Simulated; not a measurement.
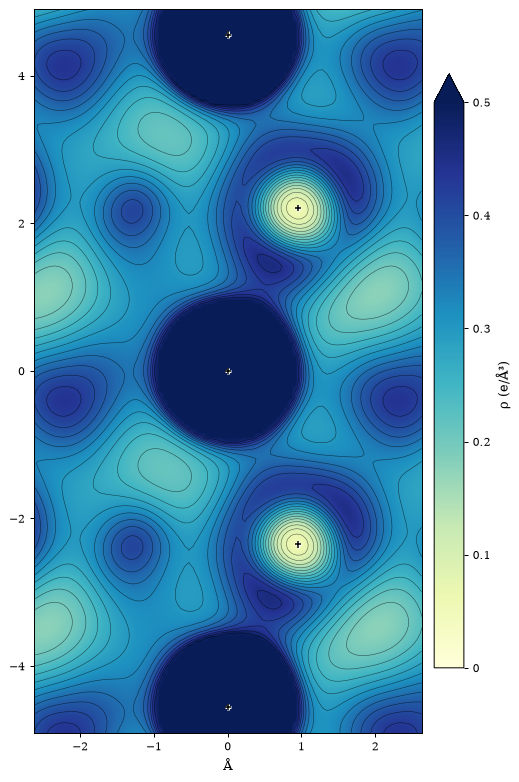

The valence electron density on a plane through atoms (crosses mark nuclei in the plane).

Theory: DFT PBE, scalar-relativistic, plane waves, PAW.

Candidates:
A. LaSe, a = 6.11 Å, b = 6.11 Å, c = 6.11 Å, α = 90.00°, β = 90.00°, γ = 90.00°. Space group Fm-3m; a generated structure, not necessarily the stable one; computed without spin polarisation.
B. MnSi, a = 4.56 Å, b = 4.56 Å, c = 4.56 Å, α = 90.00°, β = 90.00°, γ = 90.00°. Space group P2₁3; computed pressure about −6 GPa in this cell; spin-polarised.

**Which system is this?**

Candidate B: MnSi on the (100) plane of the conventional cell, which holds Mn and Si. Mn–Si (2.40 Å): ρ at the midpoint is about 0.42 e/Å³. Mn–Si (2.54 Å): ρ at the midpoint is about 0.35 e/Å³.

Cost: of two timed runs behind this, the shorter took 17 s of wall time and the longer 20 s, on 4 threads of Intel Xeon 6975P-C (Granite Rapids) or Intel Xeon Platinum 8488C (Sapphire Rapids). Shared hosts; development build.
